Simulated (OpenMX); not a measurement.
# A series of single points on Be

System: Be (P6₃/mmc, 2 atoms in the cell).
Method: Kohn-Sham DFT of a periodic cell, PBE, OpenMX 2013 PBE set, no spin polarisation (OpenMX 3.8.5).

The 7 runs differ only in the geometry, by an even scaling of the cell at fixed fractional positions. The structure derives from an entry of the Crystallography Open Database.

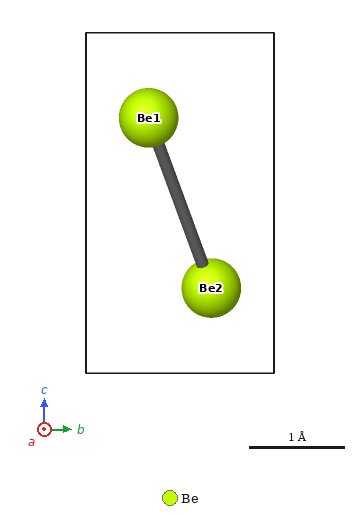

Figure 1. The structure of run 4 (ball-and-stick view of the cell of the calculation, along the a axis; atoms are numbered from 1 in the order of the input).

### Input of run 4
```
System.CurrrentDirectory             ./
System.Name                          Be
DATA.PATH                            ./DFT_DATA13
level.of.stdout                      1
level.of.fileout                     0
Species.Number                       1
<Definition.of.Atomic.Species
  Be  Be7.0-s2p2             Be_PBE13
Definition.of.Atomic.Species>

Atoms.Number                         2
Atoms.SpeciesAndCoordinates.Unit     FRAC
<Atoms.SpeciesAndCoordinates
    1  Be    0.6666666667    0.3333333333    0.7500000000   1.000  1.000
    2  Be    0.3333333333    0.6666666667    0.2500000000   1.000  1.000
Atoms.SpeciesAndCoordinates>

Atoms.UnitVectors.Unit               Ang
<Atoms.UnitVectors
     2.2853000000    0.0000000000    0.0000000000
    -1.1426500000    1.9791278553    0.0000000000
     0.0000000000    0.0000000000    3.5842000000
Atoms.UnitVectors>

scf.XcType                           GGA-PBE
scf.SpinPolarization                 off
scf.ElectronicTemperature            580.226
scf.energycutoff                     300.0
scf.maxIter                          100
scf.EigenvalueSolver                 band
scf.Kgrid                            13 13 9
scf.Mixing.Type                      rmm-diisk
scf.Init.Mixing.Weight               0.05
scf.Min.Mixing.Weight                0.001
scf.Max.Mixing.Weight                0.3
scf.Mixing.History                   25
scf.Mixing.StartPulay                8
scf.criterion                        1.0e-8
scf.stress.tensor                    on
MD.Type                              nomd
```

Command:
```bash
openmx Be.dat -nt 1 > Be.std
```

Run 6 has the same physical settings and fractional positions; its lattice vectors (Å) are:
```
   2.315373    0.000000    0.000000
  -1.157687    2.005172    0.000000
   0.000000    0.000000    3.631366
```

### Results, with one run withheld

| run | volume per atom (Å³) | free energy per atom, from the lowest run given (meV) |
| --- | --- | --- |
| 1 | 7.619 | 4.44 |
| 2 | 7.781 | 0.87 |
| 3 | 7.943 | 0.00 |
| 4 | 8.105 | 1.65 |
| 5 | 8.268 | 5.62 |
| 6 | 8.430 | ? |
| 7 | 8.592 | 19.84 |

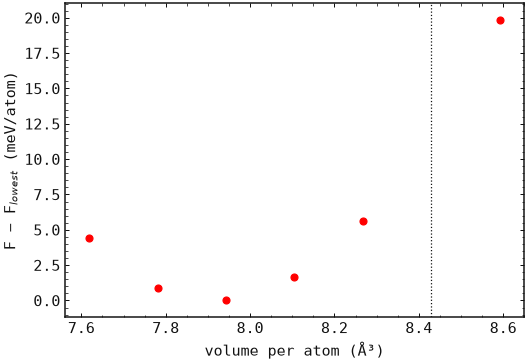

Figure 2. Free energy per atom of the runs given; the dotted line marks run 6.

Estimate the energy of run 6 from the others.

A cubic polynomial in V^(−2/3) (the Birch–Murnaghan form), fitted to the 6 runs given, misses them by at most 0.01 meV per atom. With x = V^(−2/3) − 0.24915 Å⁻², it reads F = 0.7068 − 566.32 x + 1.0948e+05 x² − 2.6856e+05 x³ (meV per atom). At run 6 it gives 11.74 meV per atom, and the run itself gives 11.73. The fit has its minimum at 7.916 Å³ per atom, where V d²F/dV² gives 122 GPa. Cell shape and fractional positions are held, so this is the stiffness under even scaling; the relaxed bulk modulus wasn't computed.

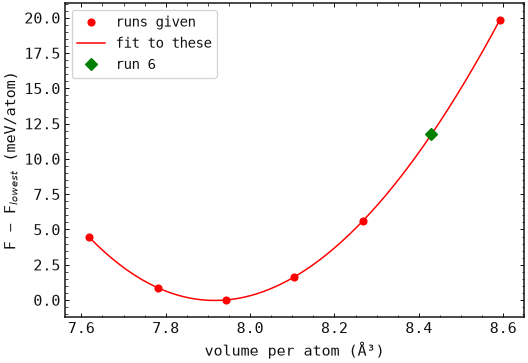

Figure 3. The fit and the withheld run.

### Some lines of the output (run 6)
```
[...]
  Cell_Volume =    113.772985136514 (Bohr^3)
        Total energy (Hartree) at MD = 1
   kloop=0
   kloop=1
   kloop=760
```

Notes: With a small basis of atomic orbitals these values can differ much from converged plane-wave results.

Run times: 7 timed runs behind this (PBE single point; inputs of 2 atoms) needed 41 to 51 s of wall time each (median 43 s), on one thread of Arm Neoverse V1. The hosts were shared, so the times are rough.
